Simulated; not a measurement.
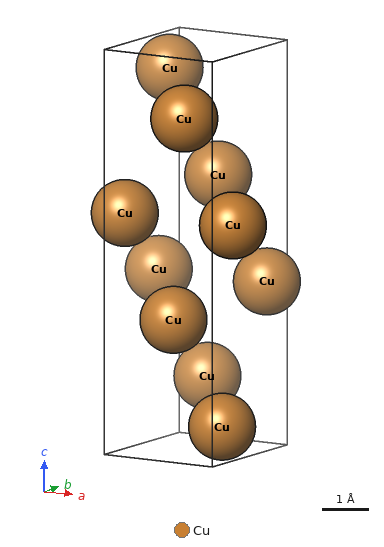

Drawn in the spheres-only manner and seen slightly off an axis. Atoms at the boundary of the conventional unit cell (the box) are drawn once for each face, edge or corner they touch.

### What is the cell content?

8 (copper), counting shared atoms by their share.

### To which lattice type does it belong?

Primitive monoclinic.

### Identify the space group.

P2_1/m (No. 11), with Cu on 2e, Cu on 2e, Cu on 2e and Cu on 2e.

It derives from a structure listed in the Materials Project. The cell was then strained or its atoms displaced on purpose. It went into a calculation with the program.

Run time: the PBE single point behind this (8 atoms in its input) took 2.8 min (wall time) on 2 threads of Arm Neoverse V1, with a peak memory of 3.4 GiB. The host was shared, so the time is rough. The program was a development build.
